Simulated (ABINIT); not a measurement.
# Band-structure run, with input and output: Mg (part 1 of 4)

- system: Mg (P6₃/mmc, 2 atoms in the cell)
- method: Kohn-Sham DFT of a periodic cell, SOGGA, JTH PAW PBE v2.0, no spin polarisation (ABINIT 10.8.3)

The structure derives from an entry of the Crystallography Open Database.

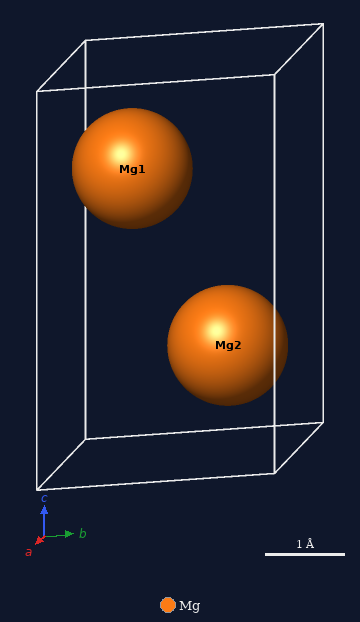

**Figure 1.** The structure as given in the input (spheres-only view of the cell of the calculation, seen slightly off an axis; atoms are numbered from 1 in the order of the input).

### Input file
```
ndtset 2

pp_dirpath "./"
pseudos "Mg.GGA_PBE-JTH.xml"

acell 3.2093 3.2093 5.2103 Angstrom
rprim
     1.0000000000     0.0000000000     0.0000000000
    -0.5000000000     0.8660254038     0.0000000000
     0.0000000000     0.0000000000     1.0000000000
ntypat 1
znucl 12
natom 2
typat 1 1
xred
     0.6666666667     0.3333333333     0.7500000000
     0.3333333333     0.6666666667     0.2500000000

ecut 15.0
pawecutdg 30.0

ixc -150130

occopt 3
tsmear 0.05 eV

nstep 100

iomode 3
prtwf 0
prteig 0
prtebands 0
enunit 1
prtden1 1
prtvha1 1
prtvclmb1 1
prtpot1 1

kptopt1 1
ngkpt1 10 10 5
nshiftk1 1
shiftk1 0.0 0.0 0.0
nband1 14
tolvrs1 1.0e-9

iscf2 -2
getden2 1
nband2 18
nbdbuf2 2
tolwfr2 1.0e-12
kptopt2 -7
ndivsm2 5
prteig2 1
kptbounds2
     0.0000000000     0.0000000000     0.0000000000
     0.5000000000     0.0000000000     0.0000000000
     0.3333333333     0.3333333333     0.0000000000
     0.0000000000     0.0000000000     0.0000000000
     0.0000000000     0.0000000000     0.5000000000
     0.5000000000     0.0000000000     0.5000000000
     0.3333333333     0.3333333333     0.5000000000
     0.0000000000     0.0000000000     0.5000000000
```

Command:
```bash
abinit run.abi > log 2>&1
```

### What the program printed
```
.Version 10.8.3 of ABINIT
 DATASET    1 : space group P6_3/m m c (#194); Bravais hP (primitive hexag.)
================================================================================
 Values of the parameters that define the memory need for DATASET  1.
     intxc =       0    ionmov =       0      iscf =      17    lmnmax =       8
     lnmax =       4     mgfft =      36  mpssoang =       2    mqgrid =    3001
     natom =       2  nloc_mem =       2    nspden =       1   nspinor =       1
    nsppol =       1      nsym =      24    n1xccc =       1    ntypat =       1
    occopt =       3   xclevel =       2
       mpw =         882          nfft =       20736          nkpt =          42
 PAW method is used; the additional fine FFT grid is defined by:
   mgfftf=        50    nfftf =     45000
================================================================================
================================================================================

 DATASET    2 : space group P6_3/m m c (#194); Bravais hP (primitive hexag.)
================================================================================
 Values of the parameters that define the memory need for DATASET  2.
     intxc =       0    ionmov =       0      iscf =      -2    lmnmax =       8
     lnmax =       4     mgfft =      36  mpssoang =       2    mqgrid =    3001
     natom =       2  nloc_mem =       2    nspden =       1   nspinor =       1
    nsppol =       1      nsym =      24    n1xccc =       1    ntypat =       1
    occopt =       3   xclevel =       2
       mpw =         885          nfft =       20736          nkpt =          56
 PAW method is used; the additional fine FFT grid is defined by:
   mgfftf=        50    nfftf =     45000
================================================================================
================================================================================

--------------------------------------------------------------------------------
------------- Echo of variables that govern the present computation ------------
--------------------------------------------------------------------------------
 -outvars: echo values of preprocessed input variables --------
            acell      6.0646980559E+00  6.0646980559E+00  9.8460400338E+00 Bohr
              amu      2.43050000E+01
             ecut      1.50000000E+01 Hartree
           enunit           1
           getden1          0
           getden2          1
             iscf1         17
             iscf2         -2
                       outvar_i_n : Printing only first  50 k-points.
              ixc     -150130
           jdtset        1    2
                       outvar_i_n : Printing only first  50 k-points.
           kptopt1          1
           kptopt2         -7
         kptrlatt       10    0    0      0   10    0      0    0    5
          kptrlen1     4.92302002E+01
          kptrlen2     3.00000000E+01
            natom           2
            nband1         14
            nband2         18
           nbdbuf1          0
           nbdbuf2          2
           ndtset           2
           ndivsm1          0
           ndivsm2          5
            ngfft          24      24      36
          ngfftdg          30      30      50
             nkpt1         42
             nkpt2         56
            nstep         100
             nsym          24
           ntypat           1
           occopt           3
        pawecutdg      3.00000000E+01 Hartree
         pawxcdev           0
        prtebands           0
           prteig1          0
           prteig2          1
           prtpot1          1
           prtpot2          0
         prtvclmb1          1
         prtvclmb2          0
           prtvha1          1
           prtvha2          0
            prtwf           0
            rprim      1.0000000000E+00  0.0000000000E+00  0.0000000000E+00
                      -5.0000000000E-01  8.6602540380E-01  0.0000000000E+00
                       0.0000000000E+00  0.0000000000E+00  1.0000000000E+00
           shiftk1     0.00000000E+00  0.00000000E+00  0.00000000E+00
           shiftk2     5.00000000E-01  5.00000000E-01  5.00000000E-01
          spgroup         194
           tolvrs1     1.00000000E-09
           tolvrs2     0.00000000E+00
           tolwfr1     0.00000000E+00
           tolwfr2     1.00000000E-12
           tsmear      1.83746611E-03 Hartree
            typat      1  1
           useylm           1
                       outvars : Printing only first  50 k-points.
           xangst      1.6046500000E+00  9.2644510947E-01  3.9077250000E+00
                       5.4315924094E-17  1.8528902189E+00  1.3025750000E+00
            xcart      3.0323490279E+00  1.7507275276E+00  7.3845300254E+00
                       1.0264222081E-16  3.5014550552E+00  2.4615100085E+00
             xred      6.6666666667E-01  3.3333333333E-01  7.5000000000E-01
                       3.3333333333E-01  6.6666666667E-01  2.5000000000E-01
            znucl       12.00000

================================================================================

 chkinp: Checking input parameters for consistency, jdtset=   1.

 chkinp: Checking input parameters for consistency, jdtset=   2.

================================================================================
== DATASET  1 ==================================================================

--- !DatasetInfo
iteration_state: {dtset: 1, }
dimensions: {natom: 2, nkpt: 42, mband: 14, nsppol: 1, nspinor: 1, nspden: 1, mpw: 882, }
cutoff_energies: {ecut:  15.0, pawecutdg:  30.0, }
electrons: {nelect:   2.00000000E+01, charge:   0.00000000E+00, occopt:   3.00000000E+00, tsmear:   1.83746611E-03, }
meta: {optdriver: 0, ionmov: 0, optcell: 0, iscf: 17, paral_kgb: 0, }
...

 Real(R)+Recip(G) space primitive vectors, cartesian coordinates (Bohr,Bohr^-1):
 R(1)=  6.0646981  0.0000000  0.0000000  G(1)=  0.1648887  0.0951985  0.0000000
 R(2)= -3.0323490  5.2521826  0.0000000  G(2)=  0.0000000  0.1903970  0.0000000
 R(3)=  0.0000000  0.0000000  9.8460400  G(3)=  0.0000000  0.0000000  0.1015637
 Unit cell volume ucvol=  3.1362494E+02 bohr^3
 Angles (23,13,12)=  9.00000000E+01  9.00000000E+01  1.20000000E+02 degrees

 Coarse grid specifications (used for wave-functions):

 getcut: wavevector=  0.0000  0.0000  0.0000  ngfft=  24  24  36
         ecut(hartree)=     15.000   => boxcut(ratio)=   2.09715

 Fine grid specifications (used for densities):

 getcut: wavevector=  0.0000  0.0000  0.0000  ngfft=  30  30  50
         ecut(hartree)=     30.000   => boxcut(ratio)=   2.00774

--- Pseudopotential description ------------------------------------------------
- pspini: atom type   1  psp file is ./Mg.GGA_PBE-JTH.xml
 Pseudopotential format is: paw10
 basis_size (lnmax)=  4 (lmn_size=  8), orbitals=   0   0   1   1
 Spheres core radius: rc_sph= 1.90157919
 Shapefunction is SIN type: shapef(r)=[sin(pi*r/rshp)/(pi*r/rshp)]**2
 Radius for shape functions =  1.70710089
 Compensation charge density is not taken into account in XC energy/potential

   4.63997235E+02                                ecore*ucvol(ha*bohr**3)
--------------------------------------------------------------------------------

================================================================================

--- !BeginCycle
iteration_state: {dtset: 1, }
solver: {iscf: 17, nstep: 100, nline: 4, wfoptalg: 10, }
tolerances: {tolvrs: 1.00E-09, }
...

     iter   Etot(hartree)      deltaE(h)  residm     nres2
 ETOT  1  -126.11551412317    -1.261E+02 5.667E+00 4.133E-01
 ETOT  2  -126.78270267562    -6.672E-01 8.295E-03 3.072E-02
 ETOT  3  -126.78279393034    -9.125E-05 3.349E-03 6.604E-03
 ETOT  4  -126.78281759821    -2.367E-05 3.080E-04 9.836E-05
 ETOT  5  -126.78281641976     1.178E-06 1.718E-04 1.643E-05
 ETOT  6  -126.78281632128     9.848E-08 8.653E-05 2.361E-07
 ETOT  7  -126.78281631412     7.161E-09 9.013E-05 3.335E-08
 ETOT  8  -126.78281631309     1.034E-09 8.092E-05 1.265E-10

 At SCF step    8       nres2   =  1.27E-10 < tolvrs=  1.00E-09 =>converged.

 Cartesian components of stress tensor (hartree/bohr^3)
  sigma(1 1)=  8.52425319E-05  sigma(3 2)=  0.00000000E+00
  sigma(2 2)=  8.52425317E-05  sigma(3 1)=  0.00000000E+00
  sigma(3 3)=  4.15554948E-05  sigma(2 1)=  0.00000000E+00

--- !ResultsGS
iteration_state: {dtset: 1, }
comment   : Summary of ground state results
lattice_vectors:
- [  6.0646981,   0.0000000,   0.0000000, ]
- [ -3.0323490,   5.2521826,   0.0000000, ]
- [  0.0000000,   0.0000000,   9.8460400, ]
lattice_lengths: [   6.06470,    6.06470,    9.84604, ]
lattice_angles: [ 90.000,  90.000, 120.000, ] # degrees, (23, 13, 12)
lattice_volume:   3.1362494E+02
convergence: {deltae:  1.034E-09, res2:  1.265E-10, residm:  8.092E-05, diffor: null, }
etotal    :  -1.26782816E+02
entropy   :   0.00000000E+00
fermie    :   1.55460571E-01
cartesian_stress_tensor: # hartree/bohr^3
- [  8.52425319E-05,   0.00000000E+00,   0.00000000E+00, ]
- [  0.00000000E+00,   8.52425317E-05,   0.00000000E+00, ]
- [  0.00000000E+00,   0.00000000E+00,   4.15554948E-05, ]
pressure_GPa:  -2.0795E+00
xred      :
- [  6.6667E-01,   3.3333E-01,   7.5000E-01, Mg]
- [  3.3333E-01,   6.6667E-01,   2.5000E-01, Mg]
cartesian_forces: # hartree/bohr
- [ -4.43986691E-29,  -2.56335836E-29,  -0.00000000E+00, ]
- [  4.43986691E-29,   2.56335836E-29,  -0.00000000E+00, ]
force_length_stats: {min:   5.12671671E-29, max:   5.12671671E-29, mean:   5.12671671E-29, }
...

 Integrated electronic density in atomic spheres:
 ------------------------------------------------
 Atom  Sphere_radius  Integrated_density
    1        1.90158          8.20579196
    2        1.90158          8.20579196

================================================================================

 ----iterations are completed or convergence reached----

 Mean square residual over all n,k,spin=   29.740E-08; max=  80.925E-06
 reduced coordinates (array xred) for    2 atoms
       0.666666666667      0.333333333333      0.750000000000
       0.333333333333      0.666666666667      0.250000000000
 rms dE/dt=  2.1985E-28; max dE/dt=  5.3853E-28; dE/dt below (all hartree)
    1       0.000000000000      0.000000000000      0.000000000000
    2       0.000000000000      0.000000000000      0.000000000000

 cartesian coordinates (angstrom) at end:
    1      1.60465000000000     0.92644510947178     3.90772500000000
    2      0.00000000000000     1.85289021894356     1.30257500000000

 cartesian forces (hartree/bohr) at end:
    1     -0.00000000000000    -0.00000000000000    -0.00000000000000
    2      0.00000000000000     0.00000000000000    -0.00000000000000
 frms,max,avg= 2.9599113E-29 4.4398669E-29   0.000E+00  0.000E+00  0.000E+00 h/b

 cartesian forces (eV/Angstrom) at end:
    1     -0.00000000000000    -0.00000000000000    -0.00000000000000
    2      0.00000000000000     0.00000000000000    -0.00000000000000
 frms,max,avg= 1.5220476E-27 2.2830714E-27   0.000E+00  0.000E+00  0.000E+00 e/A
 length scales=  6.064698055876  6.064698055876  9.846040033817 bohr
              =  3.209300000000  3.209300000000  5.210300000000 angstroms
 Fermi (or HOMO) energy (eV) =   4.23030   Average Vxc (eV)=  -8.30203
 Eigenvalues (   eV  ) for nkpt=  42  k points:
 kpt#   1, nband= 14, wtk=  0.00200, kpt=  0.0000  0.0000  0.0000 (reduced coord)
 -71.31559  -71.31295  -38.23385  -38.20749  -38.20749  -38.20243  -38.20243  -38.20230
  -2.67197    2.53052    2.97592   15.05182   15.05836   15.18529
 prteigrs : prtvol=0 or 1, do not print more k-points.

--- !EnergyTerms
iteration_state     : {dtset: 1, }
comment             : Components of total free energy in Hartree
kinetic             :  6.89702717942140E+00
hartree             :  3.04700684045020E+01
xc                  : -2.32069360105746E+00
Ewald energy        : -5.35581615710757E+01
psp_core            :  1.47946534584994E+00
local_psp           : -9.17136391688260E+01
PAW spherical_terms : -1.80364862992526E+01
internal            : -1.26782419710438E+02
'-kT*entropy'       : -4.29629104216896E-04
total_energy        : -1.26782849339543E+02
total_energy_eV     : -3.44993708274431E+03
...

--- !EnergyTermsDC
iteration_state     : {dtset: 1, }
comment             : '"Double-counting" decomposition of free energy'
band_energy         : -2.71168551348036E+01
Ewald energy        : -5.35581615710757E+01
psp_core            :  1.47946534584994E+00
xc_dc               : -2.97673954222616E+01
PAW spherical_terms : -1.78194399016952E+01
internal            : -1.26782386683986E+02
'-kT*entropy'       : -4.29629104216896E-04
total_energy_dc     : -1.26782816313090E+02
total_energy_dc_eV  : -3.44993618404876E+03
...

--- !EnergyTermsWithPAWCore
iteration_state     : {dtset: 1, }
comment             : 'Components of total free energy, including PAW core contributions'
Total energy        : -3.99649611573854E+02
Total energy DC     : -3.99649578547402E+02
Total energy (eV)   : -1.08750199435924E+04
Total energy DC (eV): -1.08750190448969E+04
...

 Cartesian components of stress tensor (hartree/bohr^3)
  sigma(1 1)=  8.52425319E-05  sigma(3 2)=  0.00000000E+00
  sigma(2 2)=  8.52425317E-05  sigma(3 1)=  0.00000000E+00
  sigma(3 3)=  4.15554948E-05  sigma(2 1)=  0.00000000E+00

-Cartesian components of stress tensor (GPa)         [Pressure= -2.0795E+00 GPa]
- sigma(1 1)=  2.50792187E+00  sigma(3 2)=  0.00000000E+00
- sigma(2 2)=  2.50792187E+00  sigma(3 1)=  0.00000000E+00
- sigma(3 3)=  1.22260487E+00  sigma(2 1)=  0.00000000E+00

================================================================================
== DATASET  2 ==================================================================

--- !DatasetInfo
iteration_state: {dtset: 2, }
dimensions: {natom: 2, nkpt: 56, mband: 18, nsppol: 1, nspinor: 1, nspden: 1, mpw: 885, }
cutoff_energies: {ecut:  15.0, pawecutdg:  30.0, }
electrons: {nelect:   2.00000000E+01, charge:   0.00000000E+00, occopt:   3.00000000E+00, tsmear:   1.83746611E-03, }
meta: {optdriver: 0, ionmov: 0, optcell: 0, iscf: -2, paral_kgb: 0, }
...

 mkfilename : getden/=0, take file _DEN from output of DATASET   1.

 Real(R)+Recip(G) space primitive vectors, cartesian coordinates (Bohr,Bohr^-1):
 R(1)=  6.0646981  0.0000000  0.0000000  G(1)=  0.1648887  0.0951985  0.0000000
 R(2)= -3.0323490  5.2521826  0.0000000  G(2)=  0.0000000  0.1903970  0.0000000
 R(3)=  0.0000000  0.0000000  9.8460400  G(3)=  0.0000000  0.0000000  0.1015637
 Unit cell volume ucvol=  3.1362494E+02 bohr^3
 Angles (23,13,12)=  9.00000000E+01  9.00000000E+01  1.20000000E+02 degrees
```

Cost: the SOGGA band structure behind this (2 atoms in its input) needed 24 s of wall time on one thread of Arm Neoverse V2. The host was shared with other jobs, which can slow a run.
